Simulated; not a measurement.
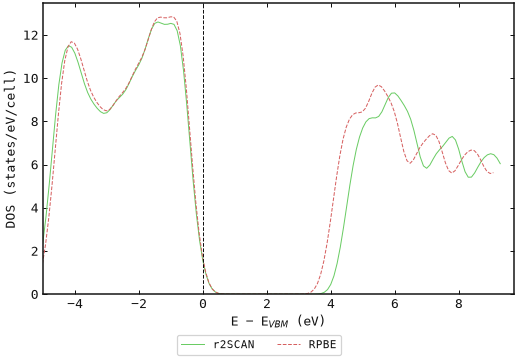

Total densities of states of monoclinic ZrO2, space group P2_1/c (No. 14), 12 atoms in the cell (a = 5.15 Å, b = 5.20 Å, c = 5.32 Å, α = 90.00°, β = 99.16°, γ = 90.00°), by two methods on the same cell. The DOS curves are built from the levels of the k mesh with Gaussians 0.55 eV wide, which also blur the band edges; ripples of that width can come from the mesh. Each is counted from its own valence-band top.

What changes from one method to the other?

r2SCAN gives a gap of 4.16 eV and RPBE gives a gap of 3.73 eV. No single filled peak stands out in both curves.

Settings. r2SCAN: built-in PAW, no spin polarisation, no spin-orbit coupling, 5×5×5 k mesh, 500 eV cutoff, Fermi-Dirac smearing of 0.05 eV. RPBE: built-in PAW, no spin polarisation, no spin-orbit coupling, 5×5×5 k mesh, 420 eV cutoff, Fermi-Dirac smearing of 0.05 eV.

Gaps are the smallest over all k points computed. The cell is at 9 GPa in RPBE and 1 GPa in r2SCAN. The PAW data sets were made with another functional. LDA, GGA and most meta-GGA functionals understate gaps.

Wall-clock times with 12 atoms in the input: RPBE band structure, 5.5 s on 4 threads of AMD EPYC 9R45 (Zen 5); r2SCAN band structure, 25 s on 4 threads of Arm Neoverse V2. The times give a sense of scale, and aren't a controlled comparison. The hosts were shared, and the program was a development build.
